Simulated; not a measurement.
Cell and atoms:

```cif
data_structure
_symmetry_space_group_name_H-M 'P 1'
_symmetry_Int_Tables_number 1
_cell_length_a 6.8252
_cell_length_b 6.8252
_cell_length_c 4.2562
_cell_angle_alpha 90.000
_cell_angle_beta 90.000
_cell_angle_gamma 90.000
_cell_volume 198.27
loop_
_atom_site_label
_atom_site_type_symbol
_atom_site_fract_x
_atom_site_fract_y
_atom_site_fract_z
_atom_site_occupancy
Ta1 Ta 0.60484 0.21541 0.50000 1
Ta2 Ta 0.28459 0.10484 0.00000 1
Ta3 Ta 0.71541 0.89516 0.00000 1
Ta4 Ta 0.39516 0.78459 0.50000 1
N1 N 0.50000 0.50000 0.50000 1
N2 N 0.30612 0.09192 0.50000 1
N3 N 0.40808 0.80612 0.00000 1
N4 N 0.59192 0.19388 0.00000 1
N5 N 0.69388 0.90808 0.50000 1
Ta5 Ta 0.10484 0.71541 0.00000 1
Ta6 Ta 0.78459 0.60484 0.50000 1
Ta7 Ta 0.21541 0.39516 0.50000 1
Ta8 Ta 0.89516 0.28459 0.00000 1
N6 N 0.00000 0.00000 0.00000 1
N7 N 0.80612 0.59192 0.00000 1
N8 N 0.90808 0.30612 0.50000 1
N9 N 0.09192 0.69388 0.50000 1
N10 N 0.19388 0.40808 0.00000 1
```

**Say what kind of structure these coordinates give.**

The formula is Ta4N5. It is body-centred tetragonal, space group I4/m (No. 87). Counting shared atoms by their share gives 8 Ta, 10 N, or 18 atoms. The coordination, counted out to bonding distance, is Ta 10 and N 4 to 5 (mean 4.8). Some metal-metal contacts may not be counted.

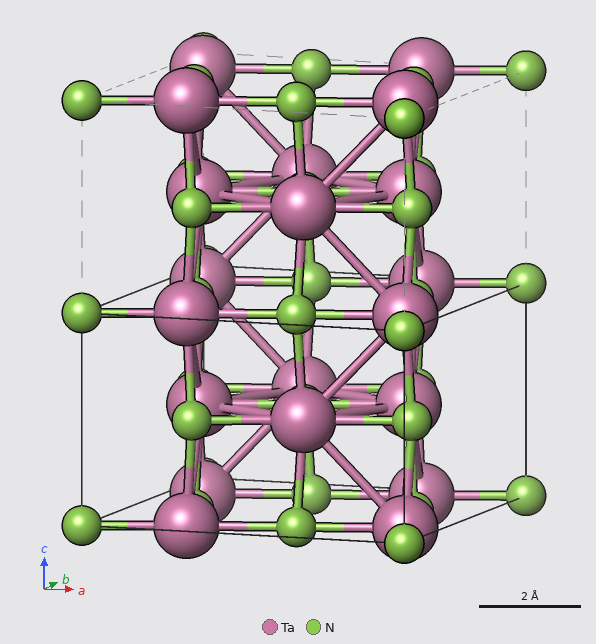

Structure drawing (ball-and-stick), viewed slightly off an axis. One conventional unit cell is drawn solid; the view covers 1×1×2 cells. Colours: tantalum pink, nitrogen green.

The structure was taken from a structure listed in the Materials Project. Earlier steps of the study, as a rule a relaxation of our own, may have changed the cell and positions, so they can lie some per cent off the listed ones. It was run through an electronic-structure code as a DFT input.

Cost: the run behind this (9 atoms in its input, 2 SCF iterations) needed 2.9 s (wall time) on 4 threads of AMD EPYC 9R45 (Zen 5), with a peak memory of 0.83 GiB. The command was `dft run input.yaml --threads 4 --pin off --max-ram 12288MiB --backend cpu --events-out ev --progress --plain --runs-dir out`. The host was shared with other jobs. The program was a development build.
